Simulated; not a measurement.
**Geometry relaxation, with input and output: Rh (part 1 of 4)**

- system: Rh (slab, 24 atoms in the cell)
- method: DFT PBE+D3(BJ), scalar-relativistic, plane waves, PAW, no spin polarisation

The structure derives from an entry of the Crystallography Open Database. The input holds or restrains some coordinates. Figures and captions count atoms from 1; the log counts them from 0 in places.

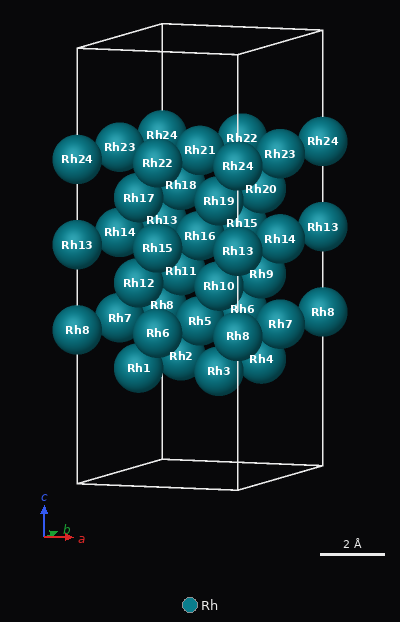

*The input geometry (spheres-only view of the cell of the calculation, with the vacuum cut short, seen slightly off an axis; atoms are numbered from 1 in the order of the input). An atom can appear more than once, as a periodic image.*

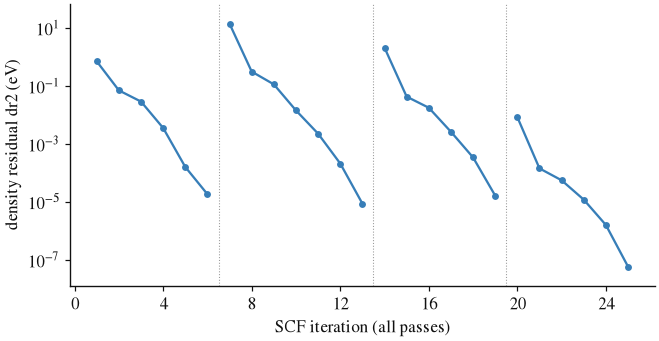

*Convergence of the self-consistent field: density residual dr2 against the SCF iteration. The dotted lines part the SCF passes of the relaxation: geometry steps, rejected trials and re-solves on a re-selected basis.*

The passes take 6, 7, 6 and 6 iterations.

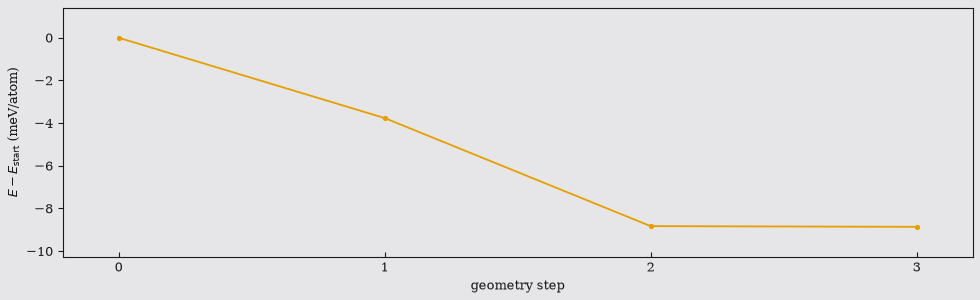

*Progress of the restrained relaxation, step by step (the first geometry is step 0 here and step 1 in the log).*

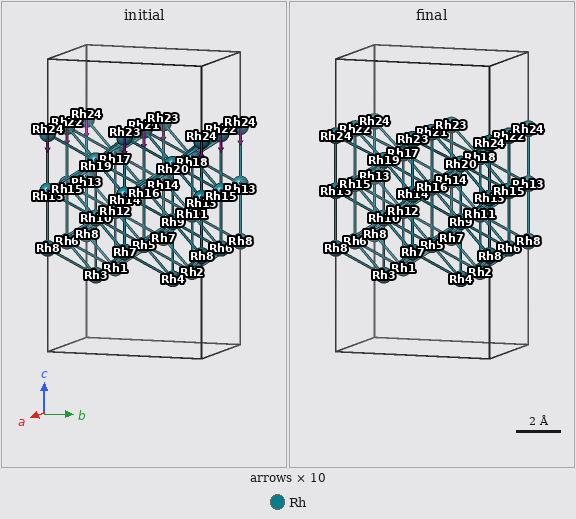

*Before (left) and after (right) the restrained relaxation, at one scale (ball-and-stick view of the cell of the calculation, with the vacuum cut short, seen slightly off an axis). The pink arrows give the displacements, magnified 10 times.*

Over 3 geometry steps the energy falls by 8.9 meV per atom. Largest force component left free by the constraints: 0.95 eV/Å at the start, 0.0088 eV/Å at the end. The largest moves, 0.090 Å, are those of Rh21, Rh22, Rh23 and Rh24. The lattice vectors keep their values. Distances before and after: Rh13–Rh24 2.682 → 2.578 Å, Rh17–Rh21 2.682 → 2.632 Å, Rh10–Rh19 2.682 → 2.696 Å, Rh10–Rh13 2.682 → 2.689 Å. (Atoms are counted from 1 in the order of the input.)

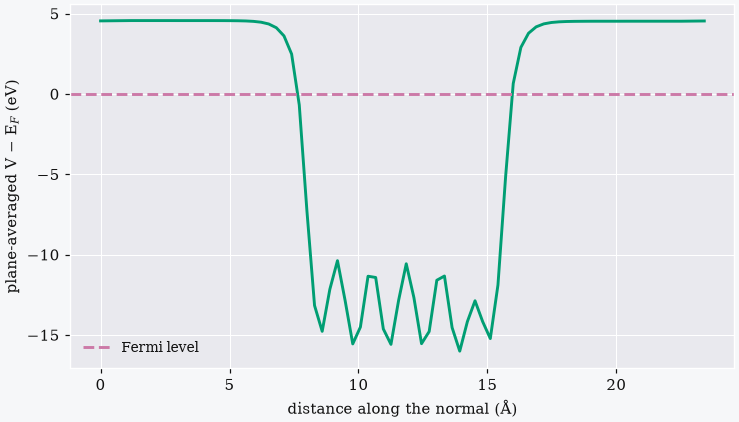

*Plane average of the electrostatic potential energy of an electron across the cell, from the Fermi level.*

The vacuum level lies 4.52 eV above the Fermi level on the upper side and 4.56 eV on the lower.

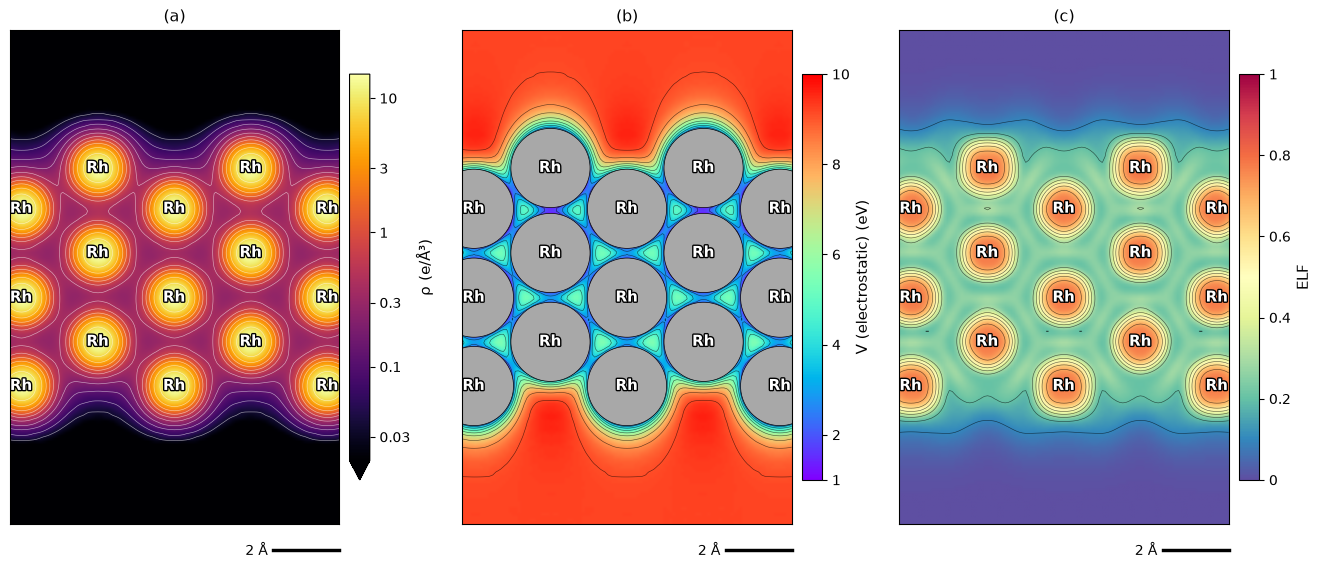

*(a) valence pseudo-density; (b) electrostatic potential (local pseudopotential plus Hartree) felt by an electron; (c) ELF on the (110) plane of the calculation cell, a cut from vacuum to vacuum. Grey discs, where drawn, cover atomic cores.*

Rh–Rh (2.58 Å): ρ at the midpoint is about 0.47 e/Å³; the ELF is about 0.30 at the midpoint; no localised pair between them. Rh–Rh (2.63 Å): ρ is about 0.41 e/Å³ halfway; the ELF is about 0.30 at the midpoint; no localised pair between them. Rh–Rh (2.68 Å): ρ is about 0.38 e/Å³ halfway; the ELF is about 0.30 at the midpoint; no localised pair between them. The density dies away to nearly zero in the vacuum. The strong features right at Rh lie inside the PAW spheres (semicore, d or f shells) and say nothing about bonding. The plotted fields are those of the smooth pseudo-waves, so they aren't physical inside the PAW spheres.

The input and output of the run follow.

Input file:
```yaml
crystal:
  lattice:
    - [5.3646373911, 0.0, 0.0]
    - [0.0, 7.5867429557, 0.0]
    - [0.0, 0.0, 23.7057967389]
  atoms:
    - { symbol: Rh, position: [0.25, 0.25, 0.358562089] }
    - { symbol: Rh, position: [0.25, 0.75, 0.358562089] }
    - { symbol: Rh, position: [0.75, 0.25, 0.358562089] }
    - { symbol: Rh, position: [0.75, 0.75, 0.358562089] }
    - { symbol: Rh, position: [0.5, 0.5, 0.4151372534] }
    - { symbol: Rh, position: [0.5, 0.0, 0.4151372534] }
    - { symbol: Rh, position: [0.0, 0.5, 0.4151372534] }
    - { symbol: Rh, position: [0.0, 0.0, 0.4151372534] }
    - { symbol: Rh, position: [0.75, 0.75, 0.4717124178] }
    - { symbol: Rh, position: [0.75, 0.25, 0.4717124178] }
    - { symbol: Rh, position: [0.25, 0.75, 0.4717124178] }
    - { symbol: Rh, position: [0.25, 0.25, 0.4717124178] }
    - { symbol: Rh, position: [0.0, 0.0, 0.5282875822] }
    - { symbol: Rh, position: [0.0, 0.5, 0.5282875822] }
    - { symbol: Rh, position: [0.5, 0.0, 0.5282875822] }
    - { symbol: Rh, position: [0.5, 0.5, 0.5282875822] }
    - { symbol: Rh, position: [0.25, 0.25, 0.5848627466] }
    - { symbol: Rh, position: [0.25, 0.75, 0.5848627466] }
    - { symbol: Rh, position: [0.75, 0.25, 0.5848627466] }
    - { symbol: Rh, position: [0.75, 0.75, 0.5848627466] }
    - { symbol: Rh, position: [0.5, 0.5, 0.641437911] }
    - { symbol: Rh, position: [0.5, 0.0, 0.641437911] }
    - { symbol: Rh, position: [0.0, 0.5, 0.641437911] }
    - { symbol: Rh, position: [0.0, 0.0, 0.641437911] }
basis:
  ecutwfc: 420
kpoints:
  mp_grid: { grid: [6, 4, 1] }
hamiltonian:
  xc: pbe
  dispersion: d3bj
scf:
  occupations: { method: gaussian, width: 0.1 }
output:
  forces: true
  eigenvalues: true
  write_density: true
  write_potential: true
  elf: true
  volumetric_format: npy
relax:
  adjacent_minimum: "off"
  f_tol: 0.03
  max_steps: 70
  constraints: [{ sites: [0, 1, 2, 3, 4, 5, 6, 7, 8, 9, 10, 11] }]
efield:
  axis: 3
  dipole_correction: true
```

Launched with:
```bash
dft run input.yaml --threads 4 --pin off --max-ram 10240MiB --backend cpu --events-out ev --progress --plain --runs-dir out
```

Log:
```
Engine: dft, aarch64-unknown-linux-gnu
Pseudopotentials: kind: paw
Pseudopotential: Rh, paw, valence charge 17, recommended cutoff 420 eV (normal), Rh.paw
Functional definition: PBE
  parameter kappa = 0.804
  parameter beta = 0.06672455060314922
  exchange = pbe_x(kappa = kappa, mu = beta*pi^2/3)
  correlation = pbe_c(beta = beta)
Crystal: 24 atoms, lattice volume = 964.829 Å³
Basis set: ecut = 420 eV, 18799 PW (Γ), exchange–correlation on 72×108×320 points (8 copies of the dense FFT grid, shifted against one another)
Bands: 245, of which v1, the nominal top of the filled ones, is band 204 counted from 1 (203 counted from 0)
Symmetry: 16 space group operations
k-points: 12 of 24
Non-local potential: Rh, projectors of the file, l = 0: 3, l = 1: 2, l = 2: 2, l = 3: 1
PAW form: soft (Blöchl's): semilocal exchange-correlation on the pseudo side does not see the compensation charge
PAW one-centre angular grid: Rh, 590 points (default); XC on 64 Gauss nodes
Initial density: superposition of atomic densities (neutral atoms: chi_scale 0, normalization atom), corrected by the library's trained network
Initial wavefunctions: pseudopotential atomic-orbital guess
Functional: x = pbe(κ = 0.804, μ = 0.2195149727645171), c = pbe(β = 0.06672455060314922)
SCF iter   1: F=—  HF=-153667.781494 eV  |F-HF|=—  |Δ(HF+E_count)|=         —  Δρ=6.24e-3  dr2=7.00e-1  ethr=1.77e-3  p=0.000 e·Å  D=4.82e-14 V/Å  ΔV_dip=-0.00 eV  dr2_dipole=2.74e-6  V_vac-E_F(+/−)=4.35/4.35 eV  ⟨swp⟩=7.7  Hψ=12224  notcnv=0  defer=64
efield: sawtooth ramp at fractional position 0.9500 (placed from the atoms, in the widest stretch of the axis that holds none; the zero of the levels goes with the place), width 0.1000; the density the first Hamiltonian is built on has a dipole p = 0.000 e·Å; the dipole correction subtracts the counter field D = 4.82e-14 V/Å, which shifts the + side's vacuum level by -0.00 eV against the − side's; the planar-averaged density in the ramp window peaks in size at 3.2e-5 e/Å³
preconditioner: auto → LDOS  [metal: Δε(μ)=0.004 eV  Ē_g=5.049 eV  σ=0.100 eV  W_gap=0.02  n_scr=208 (ndim 8)  ℏωp=17.6 eV  f_vac=0.591  D(μ)=41.35/eV (n_scr^D=358)  β→1.0]
SCF iter   2: F=—  HF=-153667.794753 eV  |F-HF|=—  |Δ(HF+E_count)|=   1.33e-2  Δρ=3.31e-3  dr2=7.00e-2  ethr=1.72e-4  p=-0.000 e·Å  D=-8.33e-6 V/Å  ΔV_dip=0.00 eV  dr2_dipole=1.29e-5  V_vac-E_F(+/−)=4.56/4.56 eV  ⟨swp⟩=2.2  Hψ=4675  notcnv=0  defer=151
SCF iter   3: F=—  HF=-153667.784924 eV  |F-HF|=—  |Δ(HF+E_count)|=   9.83e-3  Δρ=1.34e-3  dr2=2.88e-2  ethr=1.72e-5  p=-0.000 e·Å  D=-5.74e-6 V/Å  ΔV_dip=0.00 eV  dr2_dipole=7.09e-6  V_vac-E_F(+/−)=4.55/4.55 eV  ⟨swp⟩=3.4  Hψ=6371  notcnv=0  defer=151
SCF iter   4: F=—  HF=-153667.781225 eV  |F-HF|=—  |Δ(HF+E_count)|=   3.70e-3  Δρ=4.92e-4  dr2=3.55e-3  ethr=7.07e-6  p=-0.000 e·Å  D=-5.06e-6 V/Å  ΔV_dip=0.00 eV  dr2_dipole=1.18e-6  V_vac-E_F(+/−)=4.57/4.57 eV  ⟨swp⟩=2.0  Hψ=3846  notcnv=0  defer=151
SCF iter   5: F=—  HF=-153667.781584 eV  |F-HF|=—  |Δ(HF+E_count)|=   3.59e-4  Δρ=7.22e-5  dr2=1.61e-4  ethr=8.70e-7  p=-0.000 e·Å  D=-3.10e-6 V/Å  ΔV_dip=0.00 eV  dr2_dipole=1.16e-8  V_vac-E_F(+/−)=4.58/4.58 eV  ⟨swp⟩=2.0  Hψ=3875  notcnv=0  defer=151
SCF iter   6: F=-153667.781629 eV  HF=-153667.781638 eV  |F-HF|=9.39e-6  |Δ(HF+E_count)|=   5.47e-5  Δρ=2.36e-5  dr2=1.86e-5  ethr=5.51e-9  p=-0.000 e·Å  D=-3.76e-6 V/Å  ΔV_dip=0.00 eV  dr2_dipole=2.57e-11  V_vac-E_F(+/−)=4.59/4.59 eV  ⟨swp⟩=33.7  Hψ=31868  notcnv=0
the search or the solves at the SCF's close seem to have found levels that the self-consistency loop had missed (the run counts 1). By its estimate they hold under 1e-12 electrons; where the run keeps them, the occupations were computed again with them
SCF 1 converged in 6 iterations: F = -153667.781629 eV  dr2 = 1.86e-5
  greatest PAW one-centre occupation: 1.000 electrons in one spin orbital (limit 2), on the Rh atom at site 11 (counted from 0), in its partial waves of l = 0
relax step   1: F+E_penalty+E_count = -153667.78162904 eV  Δ(F+E_penalty+E_count) = +0.000e0 eV  max|allowed force component| = 9.514e-1 eV/Å  Δτ_max = 0.0000 Å  (6 SCF iters, dr2 threshold 2.25e-5 eV, accepted)
Initial density: handed on by an earlier stage of this run
Initial wavefunctions: those handed on with the density
SCF iter   1: F=—  HF=-153668.131784 eV  |F-HF|=—  |Δ(HF+E_count)|=         —  Δρ=1.80e-2  dr2=1.38e1  ethr=3.10e-3  p=-0.000 e·Å  D=-3.83e-6 V/Å  ΔV_dip=0.00 eV  dr2_dipole=4.08e0  V_vac-E_F(+/−)=4.55/4.55 eV  ⟨swp⟩=3.9  Hψ=6206  notcnv=0  defer=203
efield: sawtooth ramp at fractional position 0.9500 (handed on by an earlier solve), width 0.1000; the density the first Hamiltonian is built on has a dipole p = -0.000 e·Å; the dipole correction subtracts the counter field D = -3.83e-6 V/Å, which shifts the + side's vacuum level by +0.00 eV against the − side's; the planar-averaged density in the ramp window peaks in size at 1.4e-6 e/Å³
preconditioner: auto → LDOS  [metal: Δε(μ)=0.002 eV  Ē_g=5.195 eV  σ=0.100 eV  W_gap=0.01  n_scr=208 (ndim 8)  ℏωp=17.6 eV  f_vac=0.597  D(μ)=42.42/eV (n_scr^D=378)  β→1.0]
SCF iter   2: F=—  HF=-153667.851295 eV  |F-HF|=—  |Δ(HF+E_count)|=   2.80e-1  Δρ=6.15e-3  dr2=3.11e-1  ethr=3.10e-3  p=0.006 e·Å  D=1.12e-3 V/Å  ΔV_dip=-0.03 eV  dr2_dipole=8.35e-3  V_vac-E_F(+/−)=4.51/4.54 eV  ⟨swp⟩=2.2  Hψ=3543  notcnv=0  defer=219
SCF iter   3: F=—  HF=-153667.886237 eV  |F-HF|=—  |Δ(HF+E_count)|=   3.49e-2  Δρ=3.47e-3  dr2=1.13e-1  ethr=7.62e-5  p=0.019 e·Å  D=3.53e-3 V/Å  ΔV_dip=-0.08 eV  dr2_dipole=1.24e-4  V_vac-E_F(+/−)=4.46/4.54 eV  ⟨swp⟩=3.0  Hψ=5525  notcnv=0  defer=235
SCF iter   4: F=—  HF=-153667.869863 eV  |F-HF|=—  |Δ(HF+E_count)|=   1.64e-2  Δρ=7.58e-4  dr2=1.43e-2  ethr=2.76e-5  p=0.013 e·Å  D=2.43e-3 V/Å  ΔV_dip=-0.06 eV  dr2_dipole=2.58e-5  V_vac-E_F(+/−)=4.49/4.54 eV  ⟨swp⟩=2.0  Hψ=4004  notcnv=0  defer=235
SCF iter   5: F=—  HF=-153667.871796 eV  |F-HF|=—  |Δ(HF+E_count)|=   1.93e-3  Δρ=3.91e-4  dr2=2.26e-3  ethr=3.50e-6  p=0.013 e·Å  D=2.42e-3 V/Å  ΔV_dip=-0.06 eV  dr2_dipole=4.42e-7  V_vac-E_F(+/−)=4.48/4.54 eV  ⟨swp⟩=2.3  Hψ=4250  notcnv=0  defer=226
SCF iter   6: F=—  HF=-153667.871889 eV  |F-HF|=—  |Δ(HF+E_count)|=   9.34e-5  Δρ=1.16e-4  dr2=2.12e-4  ethr=5.55e-7  p=0.013 e·Å  D=2.53e-3 V/Å  ΔV_dip=-0.06 eV  dr2_dipole=3.65e-6  V_vac-E_F(+/−)=4.48/4.54 eV  ⟨swp⟩=2.0  Hψ=3984  notcnv=0  defer=226
SCF iter   7: F=-153667.871917 eV  HF=-153667.871905 eV  |F-HF|=1.23e-5  |Δ(HF+E_count)|=   1.60e-5  Δρ=2.89e-5  dr2=8.84e-6  ethr=1.39e-8  p=0.013 e·Å  D=2.53e-3 V/Å  ΔV_dip=-0.06 eV  dr2_dipole=1.62e-7  V_vac-E_F(+/−)=4.48/4.54 eV  ⟨swp⟩=28.9  Hψ=32083  notcnv=0
SCF 2 converged in 7 iterations: F = -153667.871917 eV  dr2 = 8.84e-6
  greatest PAW one-centre occupation: 1.000 electrons in one spin orbital (limit 2), on the Rh atom at site 19 (counted from 0), in its partial waves of l = 0
relax step   2: F+E_penalty+E_count = -153667.87191736 eV  Δ(F+E_penalty+E_count) = -9.029e-2 eV  max|allowed force component| = 8.743e-1 eV/Å  Δτ_max = 0.1657 Å  (7 SCF iters, dr2 threshold 5.66e-5 eV, accepted)
iter 1 solved again at ethr=4.79e-4 eV; its pass at ethr=3.10e-3 eV (dr2=1.95e0 eV) is discarded
```

A run of the PBE+D3(BJ) relaxation behind this (24 atoms in its input) needed 13 min on 4 threads of Arm Neoverse N1, with a peak memory of 5 GiB. The host was shared, so the time is rough. The program was a development build.
